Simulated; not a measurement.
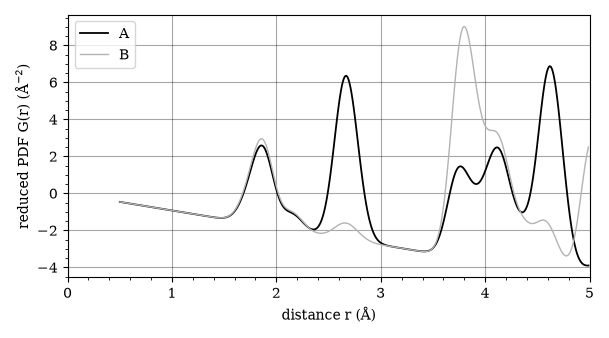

Two calculated pair distribution functions of the same structure of WO3, one with X-ray weights (atomic numbers) and one with neutron weights (tabulated coherent scattering lengths, natural isotope mix where the element has one), both with peak width σ = 0.10 Å. It is based on coordinates from a relaxation (final pressure about 5 GPa) with the program, DFT, PAW plane waves, r2scan.

### Tell the X-ray curve from the neutron curve.

Curve A is the neutron PDF and B the X-ray PDF. The weight that changes most is that of O–O (first at 2.64–2.65 Å): 0.06 for X-rays, 0.61 for neutrons.

### Give the weight with which each partial g(r) enters the total (Faber–Ziman weights, summing to 1).

```json
{"pair": "O–O", "X-ray": "0.06", "neutron": "0.61"}
{"pair": "O–W", "X-ray": "0.37", "neutron": "0.34"}
{"pair": "W–W", "X-ray": "0.57", "neutron": "0.05"}
```

Scattering lengths used: O 5.80 fm, W 4.86 fm.

The run behind this (8 atoms in its input) needed 5.8 min of wall time on 2 threads (processor not recorded). The command was `dft run input.yaml --threads 2 --pin off --max-ram 4096MiB --backend cpu --events-out ev --progress --plain --runs-dir out`. The program was a development build.
